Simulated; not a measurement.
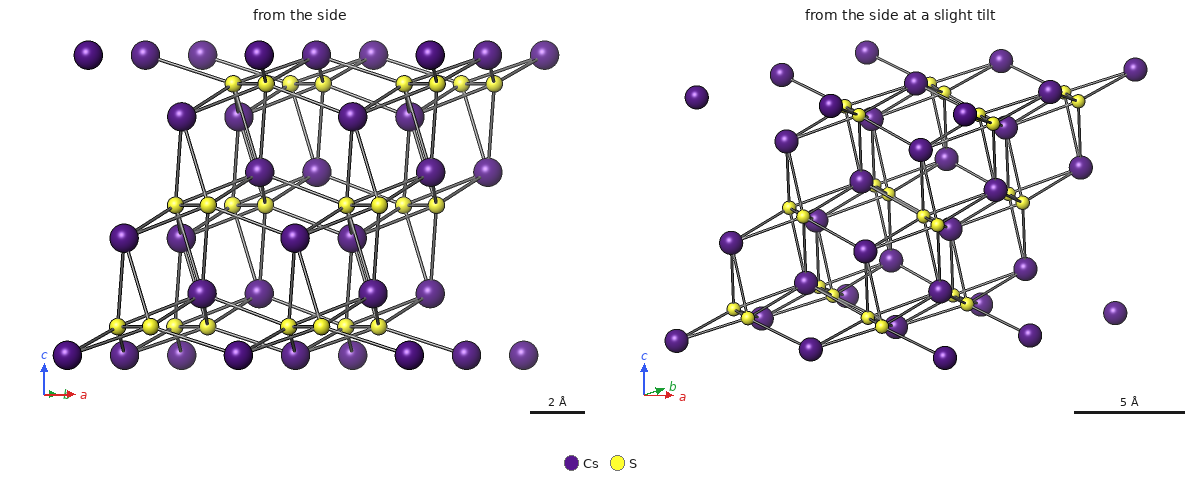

A ball-and-stick picture of a periodic slab, seen from the side and from the side at a slight tilt. The surface normal points up in side views; the vacuum is left out. 2×2 cells are drawn in the plane, with atoms at the edges repeated.

The cell holds 6 Cs, 6 S. The slab was cut from bulk CsS (Immm).

**How is each face terminated?**

The top face ends in Cs, the bottom face in Cs. The two faces are alike.

**Estimate the thickness.**

About 11 Å from the lowest to the highest atom.

**State the number of planes and their content from above.**

Nine planes: Cs / S / Cs / Cs / S / Cs / Cs / S / Cs.

**Which crystal face is exposed?**

(1 0 1).

Electronic-structure method: unnamed code, DFT PBE, scalar-relativistic, plane waves, PAW. Parameters: a kinetic-energy cutoff of 420 eV, k-grid 5×5×1, Gaussian smearing of 0.05 eV, no spin polarisation.

**State the positions of the band edges relative to the top vacuum level.**

The valence edge lies 2.78 eV below it (ionisation potential) and the conduction edge 1.07 eV (electron affinity). These are Kohn-Sham band edges, only estimates of the true removal and addition energies, and on cut faces they can belong to dangling-bond states in place of the bulk bands.

Its origin is a structure as deposited in the Crystallography Open Database, from which, or from its relaxed cell, a slab was cut. The atoms were relaxed in a fixed cell with the program, DFT PBE, scalar-relativistic, plane waves, PAW.

The PBE relaxation behind this (12 atoms in its input) took 3.7 min (wall time) on one thread (processor not recorded). The program was a development build.
